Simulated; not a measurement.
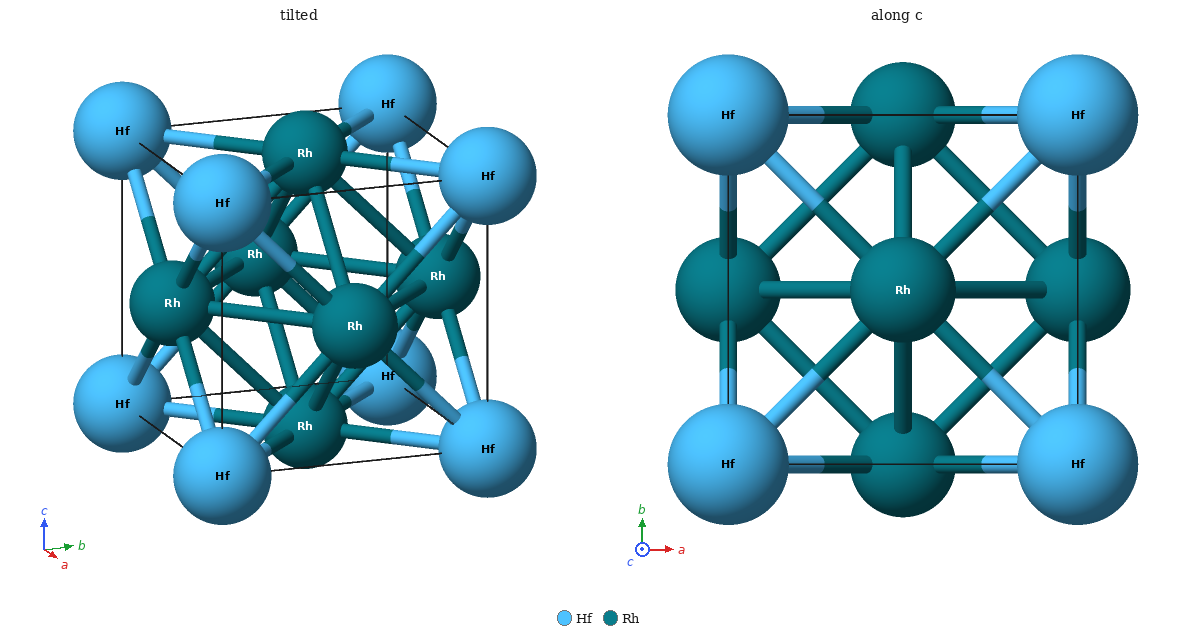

This ball-and-stick model is shown slightly off an axis and along the c axis. The edges of the conventional unit cell are marked. Cell: a = 3.89 Å, b = 3.89 Å, c = 3.89 Å, α = 90.00°, β = 90.00°, γ = 90.00°.

Origin of the cell: a structure as deposited in the Crystallography Open Database. Earlier steps of the study, as a rule a relaxation of our own, may have changed the cell and positions, so they can lie some per cent off the listed ones. It was the input of a calculation with the program.

Question: In words:

Answer: It has the composition HfRh$_{3}$. Symmetry: Pm-3m (No. 221), primitive cubic lattice. Type of structure: Cu₃Au (L1₂) type. Counting shared atoms by their share gives 1 Hf, 3 Rh, or 4 atoms. Around each Hf lie twelve Rh in a cuboctahedral arrangement at about 2.8 Å. The Rh atoms are each bonded to eight Rh and four Hf in a cuboctahedral arrangement (about 2.8 Å to Rh, 2.8 Å to Hf). The bonds build a three-dimensional framework.

Method used: DFT PBEsol, scalar-relativistic, plane waves, PAW. It ran with cutoff 420 eV, Brillouin-zone sampling on a 12×12×12 mesh, Gaussian smearing of 0.1 eV, no spin polarisation.

Question: What is the band gap, if any?

Answer: No gap: in this calculation bands cross the Fermi level.

Question: How are the electrons shared out in a Bader analysis?

Answer: Hf +1.65 e; Rh -0.55 e.

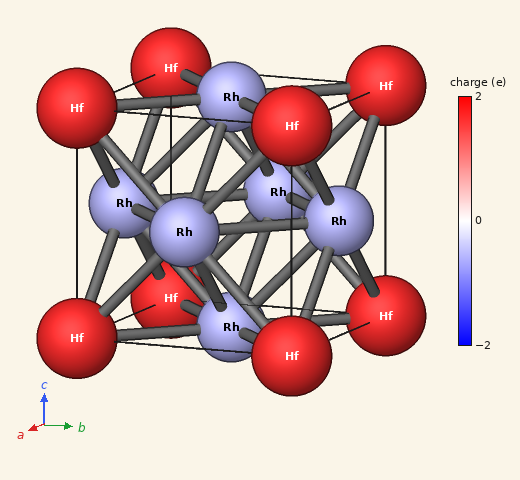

The atoms coloured by those charges. The run's cell of 4 atoms is drawn.

Question: Are forces and stress small enough to call this relaxed?

Answer: Yes. All forces vanish to within 0.01 eV/Å. The pressure is 0.0 GPa, close to zero.

Time and hardware: the PBEsol single point behind this (4 atoms in its input) needed 52 s on one thread of Arm Neoverse V2, with a peak memory of 0.59 GiB. The command was `dft run input.yaml --threads 1 --pin off --max-ram 2560MiB --backend cpu --events-out ev --progress --plain --runs-dir out`. The host was shared, so the time is rough. The program was a development build.
